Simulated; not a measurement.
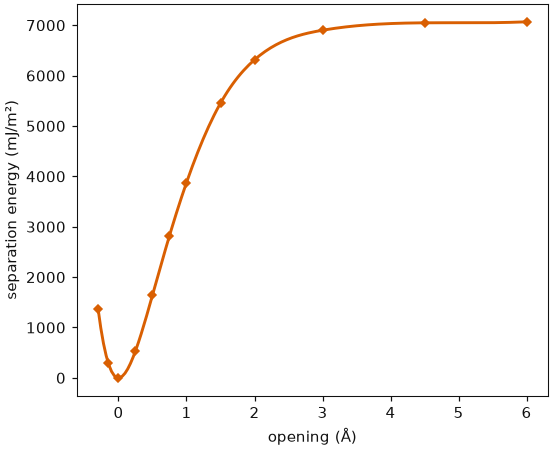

Plotted: separation energy against opening for Si₂Mo, space group I4/mmm (No. 139).

Structure:
```yaml
crystal:
  lattice:
    - [-3.21685, 0.00000, 0.00000]
    - [0.00000, -3.21685, 0.00000]
    - [0.00000, 0.00000, 15.74604]
  atoms:
    - { symbol: Si, position: [0.50000, 0.50000, 0.20880] }
    - { symbol: Si, position: [0.00000, 0.00000, 0.95880] }
    - { symbol: Si, position: [0.50000, 0.50000, 0.70880] }
    - { symbol: Si, position: [0.00000, 0.00000, 0.45880] }
    - { symbol: Si, position: [0.50000, 0.50000, 0.37370] }
    - { symbol: Si, position: [0.00000, 0.00000, 0.12370] }
    - { symbol: Si, position: [0.50000, 0.50000, 0.87370] }
    - { symbol: Si, position: [0.00000, 0.00000, 0.62370] }
    - { symbol: Mo, position: [0.00000, 0.00000, 0.29125] }
    - { symbol: Mo, position: [0.50000, 0.50000, 0.04125] }
    - { symbol: Mo, position: [0.00000, 0.00000, 0.79125] }
    - { symbol: Mo, position: [0.50000, 0.50000, 0.54125] }
```

Calculation: rigid opening of a crystal across a plane by lengthening cell vector c along the normal, one cut a cell, unrelaxed, by plane-wave density functional theory with PAW datasets, free energies less that of the undisturbed cell; scalar-relativistic. Level: PBE, no spin polarisation.

- wave cutoff: 420 eV
- k mesh: 14×14×3
- occupations: Gaussian
- smearing width: 0.15 eV
- k shift: (0, 0, 0) (mesh steps)
- start: relaxed
- height of the cut: 0 (fraction of cell vector c)

From this curve and the settings, what does the calculation give for the traction at the same points?

The traction goes from −106 GPa at opening −0.30 Å to 0 GPa at 6.00 Å, not monotonically, with a high of 48 GPa at 0.50 Å.

| opening (Å) | traction (GPa) |
| --- | --- |
| −0.30 | −106 |
| −0.15 | −42 |
| 0.00 | 0 |
| 0.25 | 37 |
| 0.50 | 48 |
| 0.75 | 45 |
| 1.00 | 39 |
| 1.50 | 24 |
| 2.00 | 12 |
| 3.00 | 2 |
| 4.50 | 0 |
| 6.00 | 0 |

Timing: 12 of the runs behind this (PBE single point; inputs of 12 atoms) took 11 to 33 s of wall time each (median 21 s), on 2 threads of virtual AMD Turin (Zen 5). Launch command: `dft run input.yaml --threads 2 --pin off --max-ram 5120MiB --backend cpu --events-out ev --progress --plain --runs-dir out`. The hosts were shared, and the program was a development build.
